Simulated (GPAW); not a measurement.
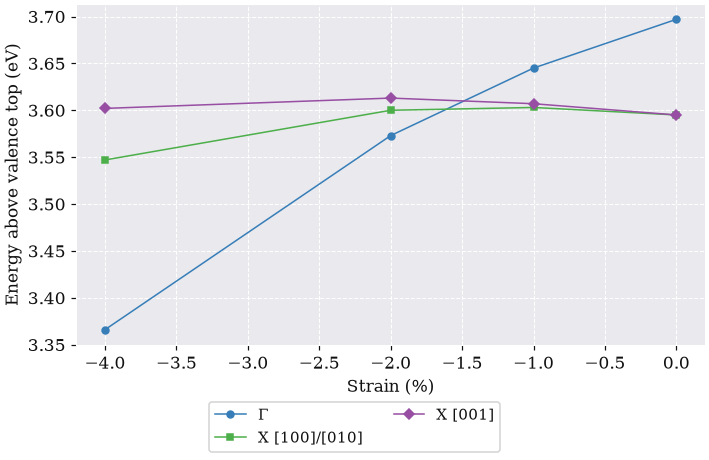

Lowest conduction level at each named k point, counted from the valence-band top at X [100]/[010].

System: fluorite-type HfO2, space group Fm-3m (No. 225), 3 atoms in the primitive cell; unstrained, cubic a = 5.115 Å. The cell is strained along x and y by the value listed, with the other lengths fixed. The atoms keep their fractional positions. Points keep the names of the unstrained cell; those that the strain makes unlike carry their directions on the cubic axes x, y, z. Level of theory: PBEsol, PAW data sets generated in the run's folder for this functional, no spin polarisation, no spin-orbit coupling, 8×8×8 k mesh, 800 eV cutoff, Fermi-Dirac smearing of 0.05 eV; code GPAW 26.7.0.

How does the strain split the X points of the conduction band?

Unstrained, the X points are equivalent. At −4 % the lowest conduction level is 3.55 eV at X [100]/[010] and 3.60 eV at X [001] above the valence top, a splitting of 0.06 eV, which isn't proportional to the strain.

The values:
| strain | Γ (eV) | X [100]/[010] (eV) | X [001] (eV) |
| --- | --- | --- | --- |
| −4 % | 3.37 | 3.55 | 3.60 |
| −2 % | 3.57 | 3.60 | 3.61 |
| −1 % | 3.65 | 3.60 | 3.61 |
| 0 % | 3.70 | 3.59 | 3.59 |

Spin-orbit coupling is left out, which matters for Hf. LDA, GGA and most meta-GGA functionals understate gaps. Most measured crystals of this composition in the Crystallography Open Database have another space group (No. 14). The usual form of HfO2 is monoclinic (baddeleyite).

Cost: 4 timed runs behind this (PBEsol band structure; inputs of 3 atoms) took 63 to 88 s of wall time each, on one thread of Arm Neoverse V2. The hosts were shared, so the times are rough.
